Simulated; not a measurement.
MnCu2SnSe4. A set of calculations on one system.

Space group I-42m; spin-polarised. Net moment 4.8 μB in the 8-atom cell of the calculation; other magnetic orders weren't tried. The cell comes from a database of computed structures, not from a measurement.

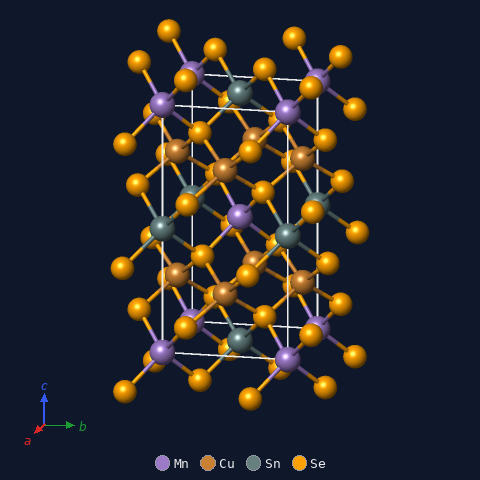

The conventional cell.

```yaml
crystal:
  lattice:
    - [0.00000, -5.79470, 0.00000]
    - [5.79470, 0.00000, 0.00000]
    - [0.00000, 0.00000, 11.48282]
  atoms:
    - { symbol: Mn, position: [0.00000, 0.00000, 0.00000] }
    - { symbol: Mn, position: [0.50000, 0.50000, 0.50000] }
    - { symbol: Cu, position: [0.00000, 0.50000, 0.25000] }
    - { symbol: Cu, position: [0.50000, 0.00000, 0.75000] }
    - { symbol: Cu, position: [0.50000, 0.00000, 0.25000] }
    - { symbol: Cu, position: [0.00000, 0.50000, 0.75000] }
    - { symbol: Sn, position: [0.50000, 0.50000, 0.00000] }
    - { symbol: Sn, position: [0.00000, 0.00000, 0.50000] }
    - { symbol: Se, position: [0.75813, 0.75813, 0.13600] }
    - { symbol: Se, position: [0.25813, 0.25813, 0.63600] }
    - { symbol: Se, position: [0.74187, 0.25813, 0.36400] }
    - { symbol: Se, position: [0.24187, 0.75813, 0.86400] }
    - { symbol: Se, position: [0.25813, 0.74187, 0.36400] }
    - { symbol: Se, position: [0.75813, 0.24187, 0.86400] }
    - { symbol: Se, position: [0.24187, 0.24187, 0.13600] }
    - { symbol: Se, position: [0.74187, 0.74187, 0.63600] }
```

Level of theory: DFT PBE, scalar-relativistic, plane waves, PAW.

Core electrons are frozen (PAW), so the maps are meaningful between the atoms, not at the nuclei.

### 1. Bonding charge

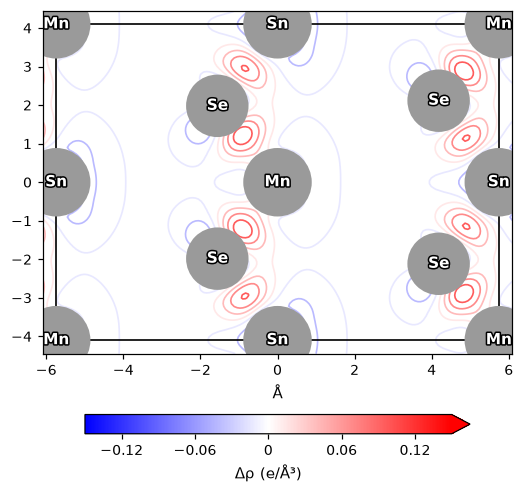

*Density of the crystal less the sum of free-atom densities: a map on the (110) plane of the conventional cell, with grey discs over the atomic cores. Cores are masked to 0.9 Å (Mn), 0.9 Å (Cu), 0.9 Å (Sn) and 0.8 Å (Se).*

> Read the map: where is density gained and where lost?

Cu–Se (2.43 Å): Δρ is +0.08 e/Å³ at the midpoint, with a peak of 0.1 e/Å³ 1.0 Å from Se: a build-up of bond charge (this contact isn't in the plane drawn).
Mn–Se (2.52 Å): Δρ is +0.09 e/Å³ at the midpoint.
Se–Sn (2.63 Å): Δρ is +0.09 e/Å³ at the midpoint, where it peaks: bond charge of a polar bond.
Over the whole cell, outside the masked cores, the largest gain, 0.11 e/Å³, lies 1.1 Å from a selenium nucleus and 1.5 Å from a manganese one, and the largest loss lies at the edge of the masked core of Se.
In all about 0.20 e an atom is rearranged against the free atoms.
Bader charges: Mn +0.98, Cu +0.37, Sn +1.08 and Se −0.70 e.

### 2. One group of states

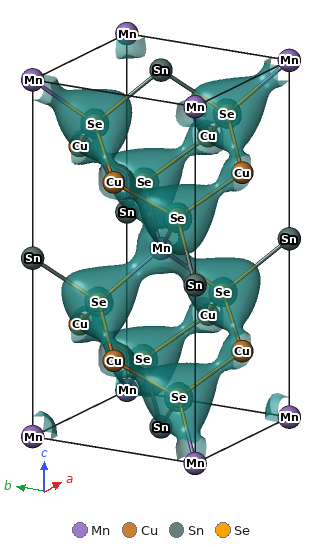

*Density of the Kohn–Sham states from −5.6 to −3.7 eV about the Fermi level (the lower third of the occupied valence band), scaled to one electron a cell: teal surface at 0.01 1/Å³, in the conventional cell seen at an oblique angle.*

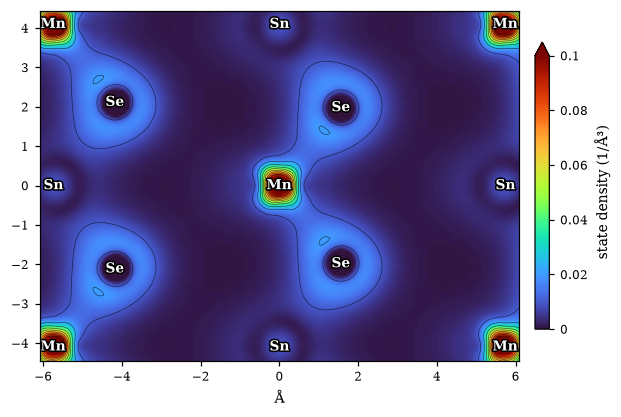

Also shown: a map on the (11̄0) plane of the conventional cell.

> Which atoms and orbitals make up these states?

Löwdin projections on the PAW files' atomic orbitals give Se 4p (65 %), Mn 3d (10 %) and Cu 3d (10 %). In space (atomic cells sized by Bader volumes) the density divides as Se about 65 %, Cu about 15 %, Mn about 10 % and Sn little. Its net spin polarisation is +18 % (up less down).

### 3. Moving an atom

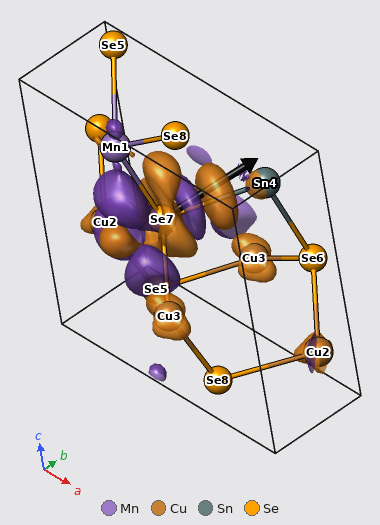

*Se7 was moved by 0.10 Å along [1 1 1] in the axes of the cell drawn (arrow, not to scale). Change of the density less the rigid motion of the neutral atom's own density: orange surfaces at +0.004 and purple ones at −0.004 e/Å³, in the cell of the calculation (origin moved) seen slightly off an axis.*

> How do the electrons respond beyond following the atom?

About 0.08 e is rearranged in the cell. Outside the cores the largest gain, 0.018 e/Å³, lies 1.3 Å from a tin nucleus and 1.3 Å from a selenium one, and the largest loss, 0.014 e/Å³, lies 1.1 Å from a selenium nucleus and 1.7 Å from a manganese one.

> How much does the computed force on the atom change?

The force on it changes by 0.84 eV/Å along the move, against it: a stiffness of about 8.4 eV/Å² for this sublattice shift.

Run times: 110 s (base cell), 38 s (state densities) and 6.7 min (moved atom), on 2 threads of Arm Neoverse V2, on a shared host.
